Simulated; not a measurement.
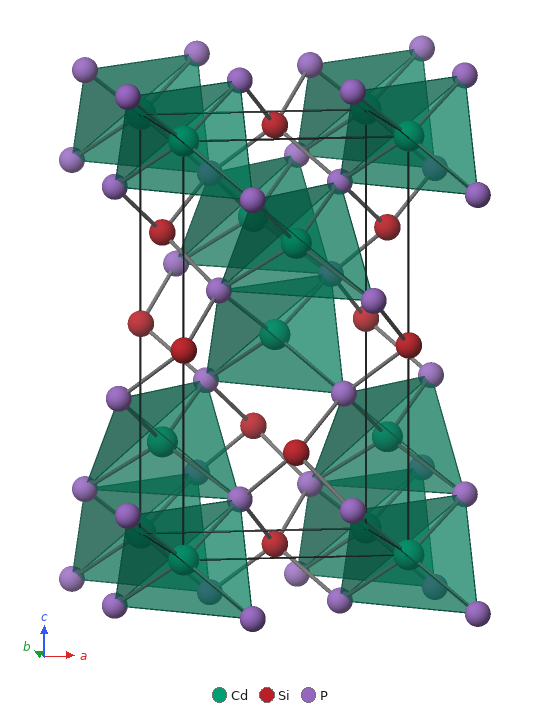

A polyhedral rendering, viewed slightly off an axis. Thin lines show the conventional unit cell, with boundary atoms drawn in all their periodic places. Some neighbours outside the box are added.

CdSiP₂, chalcopyrite, space group I-42d (No. 122), a = 5.694 Å, b = 5.694 Å, c = 10.484 Å, α = 90.00°, β = 90.00°, γ = 90.00°. It goes back to a structure listed in the Materials Project. Earlier steps of the study, as a rule a relaxation of our own, may have changed the cell and positions, so they can lie some per cent off the listed ones. The program was used for an electronic-structure calculation on it.

This one geometry was computed with an electronic-structure code (DFT, plane waves, PAW) at five levels of theory: PBE0, PBE, PBE with spin-orbit coupling, r2SCAN and HSE06. It was relaxed beforehand with r2SCAN.

> Which level gives the highest pressure at this volume, and what does that say about its equilibrium volume?

Highest: PBE (1.6 GPa) and PBE with spin-orbit coupling (1.5 GPa), which points to the largest equilibrium volume. Lowest, with the smallest volume: PBE0 (-0.2 GPa), r2SCAN (0.0 GPa) and HSE06 (0.0 GPa). Levels within 0.5 GPa of each other can't be told apart.

> How does the band gap change with the level of theory?

PBE with spin-orbit coupling: a gap of 1.37 eV, direct; PBE: a gap of 1.37 eV, direct; r2SCAN: a gap of 1.61 eV, direct; HSE06: a gap of 2.01 eV, direct; PBE0: a gap of 2.67 eV, direct.

> Collect the results in a table.

| level | cutoff (eV) | k-mesh of the run's cell | gap (eV) | pressure (GPa) |
| --- | --- | --- | --- | --- |
| PBE0 | 420 | 4×4×4 | 2.67 | -0.2 |
| PBE | 420 | 6×6×6 | 1.37 | 1.6 |
| PBE with spin-orbit coupling | 420 | 6×6×6 | 1.37 | 1.5 |
| r2SCAN | 500 | 6×6×6 | 1.61 | 0.0 |
| HSE06 | 420 | 4×4×4 | 2.01 | 0.0 |

Gaps are taken on the k-mesh, the band path or extra points of each run.

Cost: 5 timed runs behind this (inputs of 8 atoms) needed 15 s to 4.9 min of wall time each (median 52 s), on 4 threads of AMD EPYC 7R43 (Zen 3). Of these: PBE band structure, 15 s; r2SCAN single point, 18 s; HSE06 single point, 3.5 min; PBE0 single point, 4.9 min. Launch command: `dft run input.yaml --threads 4 --pin off --max-ram 5529MiB --backend cpu --events-out ev --progress --plain --runs-dir out`. The times give a sense of scale, and aren't a controlled comparison. The hosts were shared, and the program was a development build.
